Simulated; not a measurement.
**SrAlSi, 3 atoms: a performance study**

To be measured: the time of a band-structure run at r2SCAN on SrAlSi, and which launch flags, input keys and shares of the machine shorten it.

Program: an electronic-structure code (band structure, r2SCAN, plane waves PAW). Host: AMD EPYC 7R13 (Zen 3), 96 cores, 96 hardware threads, 1656 GiB, 8 × H100 80GB HBM3, 81559 MiB; it was booked for these runs alone, one at a time. Each run is timed once from launch to exit, start-up included.

## Step 1: What is computed

The cell holds 3 atoms in 75 Å³.

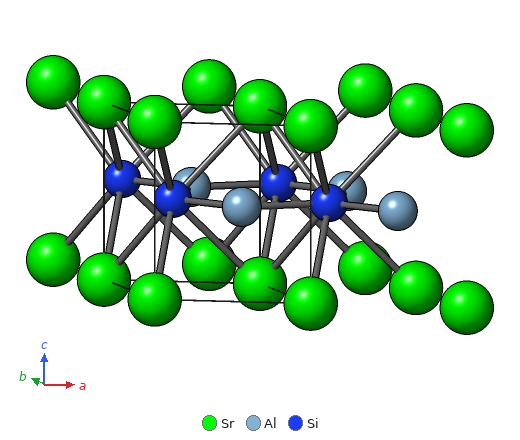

The parent crystal in its cell, ideal positions, seen slightly off an axis (strontium green, aluminium light blue, silicon blue).

## Step 2: Baseline

Contents of input.yaml:

```yaml
crystal:
  lattice:
    - [4.249780, 0.000000, 0.000000]
    - [-2.124890, 3.680418, 0.000000]
    - [0.000000, 0.000000, 4.779496]
  atoms:
    - { symbol: Sr, position: [0.000000, 0.000000, 0.000000] }
    - { symbol: Al, position: [0.666667, 0.333333, 0.500000] }
    - { symbol: Si, position: [0.333333, 0.666667, 0.500000] }
kpoints:
  mp_grid: { grid: [22, 22, 17] }
  band_path: { path: [[0, 0, 0], [0.5, 0, 0], [0.5, 0.5, 0], [0, 0, 0], [0.5, 0.5, 0.5]], npoints: 15 }
hamiltonian:
  xc: r2scan
scf:
  occupations: { method: cold, width: 0.15 }
output: { eigenvalues: true, dos: {} }
```

The run is started by

```sh
$ dft run input.yaml --threads 8 --backend cuda --devices 1 --events-out ev --progress --plain --runs-dir out
```

What it wrote:

```text
Warning: the atoms were moved onto the symmetric positions of the space group found under crystal.symmetry.tolerance 1.0e-5 (fractional; no operation is sought that the atoms, as they stand in a round, miss by more than
GPUs: using 1 of 8 available (devices: 1); idle: GPUs 1, 2, 3, 4, 5, 6, 7 (numbered from 0).
Engine: dft, x86_64-unknown-linux-gnu
Pseudopotentials: kind: paw
Pseudopotential: Sr, paw, valence charge 10, recommended cutoff 500 eV (meta_gga), Sr.paw
Pseudopotential: Al, paw, valence charge 3, recommended cutoff 500 eV (meta_gga), Al.paw
Pseudopotential: Si, paw, valence charge 4, recommended cutoff 500 eV (meta_gga), Si.paw
Functional definition: r2SCAN
  exchange = r2scan_x(k0 = k0, k1 = k1, a1 = a1)
  correlation = r2scan_c
device memory: the entry about to start is reckoned to put 7.9 GiB on a device that reports 78.6 GiB free
GPU FFT provider: cuFFT
GPU libraries: cuBLAS 13.8.2, cuFFT 12.4.0, cuSOLVER 12.3.4
Crystal: 3 atoms, lattice volume = 74.756 Å³
Basis set: ecut = 500 eV, 1895 PW (Γ), exchange–correlation on 128×128×144 points (64 copies of the dense FFT grid, shifted against one another)
Bands: 13, of which v1, the nominal top of the filled ones, is band 9 counted from 1 (8 counted from 0)
Symmetry: 12 space group operations
Space group: P-6m2 (ITA 187), of the structure as read, at distance tolerance 4.2e-5 Å
k-points: 468 of 8228 (time reversal used)
Non-local potential: Sr, projectors of the file, l = 0: 3, l = 1: 2, l = 2: 2
Non-local potential: Al, projectors of the file, l = 0: 2, l = 1: 2, l = 2: 1
Non-local potential: Si, projectors of the file, l = 0: 2, l = 1: 2, l = 2: 2
PAW form: soft (Blöchl's): semilocal exchange-correlation on the pseudo side does not see the compensation charge
PAW frozen core: Sr, regenerated for the run's functional (the file was generated under x = pbe(κ = 0.804, μ = 0.2195149727645171), c = pbe(β = 0.06672455060314922))
PAW frozen core: Al, regenerated for the run's functional (the file was generated under x = pbe(κ = 0.804, μ = 0.2195149727645171), c = pbe(β = 0.06672455060314922))
PAW frozen core: Si, regenerated for the run's functional (the file was generated under x = pbe(κ = 0.804, μ = 0.2195149727645171), c = pbe(β = 0.06672455060314922))
PAW one-centre angular grid: Sr, 302 points (default); XC on 160 Gauss nodes
PAW one-centre angular grid: Al, 302 points (default); XC on 160 Gauss nodes
PAW one-centre angular grid: Si, 302 points (default); XC on 160 Gauss nodes
Initial density: superposition of atomic densities (neutral atoms: chi_scale 0, normalization atom), corrected by the library's trained network
Initial wavefunctions: pseudopotential atomic-orbital guess
GPU buffer pool allocated for 36864 grid points (all kernels)
GPU transforms: local potential and band sums: pruned to the plane-wave sphere, on 32×32×36
Functional: x = r2scan, c = r2scan; τ floored in thin density (d = 2e-4 eV/Å³)
SCF iter   1: F=—  HF=-4735.939472 eV  |F-HF|=—  |Δ(HF+E_count)|=         —  Δρ=3.11e-3  dr2=1.13e-2  dr2_τ=1.47e-2  ethr=1.77e-3  ⟨swp⟩=7.3  Hψ=47879  notcnv=0
preconditioner: auto → none  [metal: Δε(μ)=0.009 eV  Ē_g=7.146 eV  σ=0.150 eV  W_gap=0.04  n_scr=8 (ndim 8)  ℏωp=12.9 eV  f_vac=0.000  D(μ)=1.18/eV (n_scr^D=2)  sad-step TF]
SCF iter   2: F=—  HF=-4735.996985 eV  |F-HF|=—  |Δ(HF+E_count)|=   5.75e-2  S|Δr|=    0.00e0  Δρ=2.17e-3  dr2=4.49e-3  dr2_τ=5.96e-5  ethr=6.65e-5  ⟨swp⟩=2.0  Hψ=15444  notcnv=0
SCF iter   3: F=—  HF=-4735.996947 eV  |F-HF|=—  |Δ(HF+E_count)|=   3.81e-5  S|Δr|=    0.00e0  Δρ=5.39e-4  dr2=4.02e-4  dr2_τ=4.21e-5  ethr=2.64e-5  ⟨swp⟩=2.9  Hψ=10417  notcnv=0
SCF iter   4: F=—  HF=-4735.996957 eV  |F-HF|=—  |Δ(HF+E_count)|=   9.78e-6  S|Δr|=    0.00e0  Δρ=2.86e-4  dr2=5.41e-5  dr2_τ=2.71e-6  ethr=2.36e-6  ⟨swp⟩=2.0  Hψ=8012  notcnv=0
SCF iter   5: F=—  HF=-4735.997068 eV  |F-HF|=—  |Δ(HF+E_count)|=   1.11e-4  S|Δr|=    0.00e0  Δρ=6.06e-5  dr2=4.67e-6  dr2_τ=2.94e-7  ethr=3.18e-7  ⟨swp⟩=2.0  Hψ=8195  notcnv=0
SCF iter   6: F=—  HF=-4735.997068 eV  |F-HF|=—  |Δ(HF+E_count)|=   8.55e-8  S|Δr|=    0.00e0  Δρ=2.00e-5  dr2=2.03e-7  dr2_τ=2.53e-8  ethr=2.75e-8  ⟨swp⟩=2.2  Hψ=8737  notcnv=0
SCF iter   7: F=-4735.997068 eV  HF=-4735.997068 eV  |F-HF|=1.24e-9  |Δ(HF+E_count)|=   2.04e-7  S|Δr|=    0.00e0  Δρ=2.21e-6  dr2=3.06e-9  dr2_τ=2.57e-10  ethr=5.88e-10  ⟨swp⟩=4.6  Hψ=26544  notcnv=0
SCF 1 converged in 7 iterations: F = -4735.997068 eV  dr2 = 3.06e-9
device memory: the entry about to start is reckoned to put 1.4 GiB on a device that reports 78.5 GiB free
NSCF: frozen V_eff on 61 k-points, pencils in batches of 32, up to order 60
SCF converged after 7 iterations
Stability not checked: this state was not tested for a lower state beside it, because cold or Methfessel-Paxton smearing, or corrected tetrahedra, fill the levels in a way that the test cannot read (fill_not_monotonic; see scf.lower_state_search)
Free energy (F): -4735.997068 eV
Harris-Foulkes:  -4735.997068 eV  (|F-HF|=1.24e-9)
Internal energy: -4735.996242 eV  (E = F + TS)
E sigma→0 (E₀):  -4735.996793 eV
Entropy (-TS):   -0.000826 eV (-0.275 meV/atom)
Fermi energy:    7.394182 eV
--- Per-component energies (eV) ---
  E_band       = -96.308948
  E_kinetic    = 308.151352
  E_local      = -702.046999  (includes V_loc(G=0)·N_el)
  E_nonlocal   = 235.837352
  E_hartree    = 177.028419
  E_xc         = -251.080597
  E_vxc        = -257.046395  (∫ρ·V_xc dr)
  E_paw        = -3708.395126  (= ΣΔE_a)
  E_vpaw       = -47.534501  (= ΣTr[D̂ρ^β])
  E_aug_tail   = 0.000003  (compensation charges beyond the density's cutoff)
  E_vtau       = 12.273209  (kinetic-family band-sum trace: ∫τ·v_τ [+ j·A + Jᵃ·Aᵃ] dr)
  E_ewald      = -795.208068
  E_core_change = -0.282578  (= ΣΔE_core)
  E_smearing   = -0.000826  (= −TS)
  E_closure    = -0.000000  (closes the sum)
  Σ components = -4735.997068   (vs F -4735.997068, Δ=0.00e0)
--- Band table (eV; the first three rows and the last of 468) ---
  k-point 0: bands = ["-29.4338", "-10.9188", "-10.7670", "-10.7670", "-2.9376", "5.3275", "5.8552", "5.8552", "7.0866", "8.4724", "9.8581", "9.8581", "11.9309"]
  k-point 1: bands = ["-29.4337", "-10.9217", "-10.7669", "-10.7669", "-2.9207", "5.1595", "5.8649", "5.8649", "7.2682", "8.4947", "9.7810", "9.7810", "12.0278"]
  k-point 2: bands = ["-29.4336", "-10.9301", "-10.7664", "-10.7664", "-2.8714", "4.7858", "5.8930", "5.8930", "7.6787", "8.5658", "9.5955", "9.5955", "11.8250"]
  k-point 467: bands = ["-29.4196", "-10.9287", "-10.8996", "-10.8823", "-0.8002", "1.1939", "3.5888", "5.5531", "6.3615", "9.8531", "11.6651", "12.1142", "12.6381"]
```

Wall time 3.7 s, CPU time 13 s, peak memory 1.2 GiB, 6.9 GiB on the fullest card, 7 SCF iterations in all (1 GPU, 8 threads).

Size of the job: 468 k-points, 1895 plane waves, 13 bands, 17 valence electrons, 12 symmetry operations.

Where the time went (the program's own counters):

```csv
phase,seconds,share of the wall time
diag,1.6,42 %
published_bands,0.75,20 %
eigenvalue_check,0.19,5 %
potential,0.15,4 %
nscf,0.11,3 %
```

## Step 3: Change: --precision f64

input.yaml is that of step 2.

The run is started by

```sh
$ dft run input.yaml --threads 8 --precision f64 --backend cuda --devices 1 --events-out ev --progress --plain --runs-dir out
```

What it wrote:

```text
Warning: the atoms were moved onto the symmetric positions of the space group found under crystal.symmetry.tolerance 1.0e-5 (fractional; no operation is sought that the atoms, as they stand in a round, miss by more than
GPUs: using 1 of 8 available (devices: 1); idle: GPUs 1, 2, 3, 4, 5, 6, 7 (numbered from 0).
Engine: dft, x86_64-unknown-linux-gnu
Pseudopotentials: kind: paw
Pseudopotential: Sr, paw, valence charge 10, recommended cutoff 500 eV (meta_gga), Sr.paw
Pseudopotential: Al, paw, valence charge 3, recommended cutoff 500 eV (meta_gga), Al.paw
Pseudopotential: Si, paw, valence charge 4, recommended cutoff 500 eV (meta_gga), Si.paw
Functional definition: r2SCAN
  exchange = r2scan_x(k0 = k0, k1 = k1, a1 = a1)
  correlation = r2scan_c
device memory: the entry about to start is reckoned to put 7.0 GiB on a device that reports 78.6 GiB free
GPU FFT provider: cuFFT
GPU libraries: cuBLAS 13.8.2, cuFFT 12.4.0, cuSOLVER 12.3.4
Crystal: 3 atoms, lattice volume = 74.756 Å³
Basis set: ecut = 500 eV, 1895 PW (Γ), exchange–correlation on 128×128×144 points (64 copies of the dense FFT grid, shifted against one another)
[... 39 lines left out ...]
  E_band       = -96.308956
  E_kinetic    = 308.151360
  E_local      = -702.047019  (includes V_loc(G=0)·N_el)
  E_nonlocal   = 235.837362
  E_hartree    = 177.028426
  E_xc         = -251.080600
  E_vxc        = -257.046398  (∫ρ·V_xc dr)
  E_paw        = -3708.395128  (= ΣΔE_a)
  E_vpaw       = -47.534503  (= ΣTr[D̂ρ^β])
  E_aug_tail   = 0.000003  (compensation charges beyond the density's cutoff)
  E_vtau       = 12.273209  (kinetic-family band-sum trace: ∫τ·v_τ [+ j·A + Jᵃ·Aᵃ] dr)
  E_ewald      = -795.208068
  E_core_change = -0.282578  (= ΣΔE_core)
  E_smearing   = -0.000826  (= −TS)
  E_closure    = -0.000000  (closes the sum)
  Σ components = -4735.997068   (vs F -4735.997068, Δ=0.00e0)
--- Band table (eV; the first three rows and the last of 468) ---
  k-point 0: bands = ["-29.4338", "-10.9188", "-10.7670", "-10.7670", "-2.9376", "5.3275", "5.8552", "5.8552", "7.0866", "8.4724", "9.8581", "9.8581", "11.9309"]
  k-point 1: bands = ["-29.4337", "-10.9217", "-10.7669", "-10.7669", "-2.9207", "5.1595", "5.8649", "5.8649", "7.2682", "8.4947", "9.7810", "9.7810", "12.0278"]
  k-point 2: bands = ["-29.4336", "-10.9301", "-10.7664", "-10.7664", "-2.8714", "4.7858", "5.8930", "5.8930", "7.6787", "8.5658", "9.5955", "9.5955", "11.8250"]
  k-point 467: bands = ["-29.4196", "-10.9287", "-10.8996", "-10.8823", "-0.8002", "1.1939", "3.5888", "5.5531", "6.3615", "9.8531", "11.6651", "12.1142", "12.6381"]
```

Wall time 3.7 s, CPU time 13 s, peak memory 1.2 GiB, 5.9 GiB on the fullest card, 7 SCF iterations in all (1 GPU, 8 threads).

## Step 4: One change at a time

```csv
change,wall time,speed-up,SCF iterations,peak memory (GiB),energy change (meV/atom)
none,3.7 s,1,7,1.2,0
--precision f64,3.7 s,0.98,7,1.2,+0.00
```

## Step 5: Outcome

| quantity | value |
| --- | --- |
| reference | 3.7 s on 1 GPU, 8 threads |
| best change | none beyond the noise |

Changes under about 9 % are taken as noise (0.3 s of jitter at start-up on so short a run). No change beats the defaults here. In the reference run the eigensolver takes 42 % of the time. The figures hold for this build, input and host.
